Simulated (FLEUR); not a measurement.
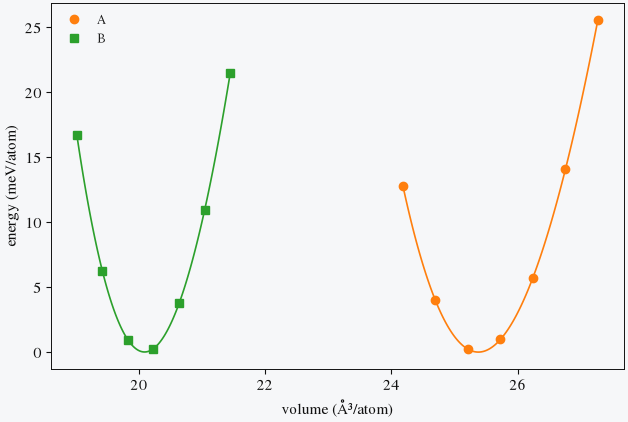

The figure compares two calculations of the energy against volume, each curve from its own zero. The first is for GaP, space group P6_3mc (No. 186).

The cell holds 4 atoms.

Computed with FLEUR MaX-R8.1 (later development tree): all-electron LAPW DFT, no spin polarisation; energies at scaled volumes of the given cell, shape and fractions fixed, counted from the fit's minimum, third-order Birch-Murnaghan fit. Level: PBEsol.

k mesh 8×8×4; occupations Fermi–Dirac; smearing width 0.05 eV; potentials all electron; program settings basis FLAPW, kmax 5.21 1/bohr.

In the second, Ga is replaced by In on all its sites, which gives InP in the same structure. The second calculation uses k mesh 7×7×4.

**Which of A and B is the second calculation, and what did the change do?**

A. The equilibrium volume rises from 20.09 to 25.38 Å³/atom (+26 %) and the bulk modulus falls from 84.7 to 66.6 GPa (−21 %).

For both, limits of the calculation: shape and atomic fractions are frozen while scaling, which makes layered, chain and framework solids too stiff.

V0 and the bulk modulus come from third-order Birch–Murnaghan fits.
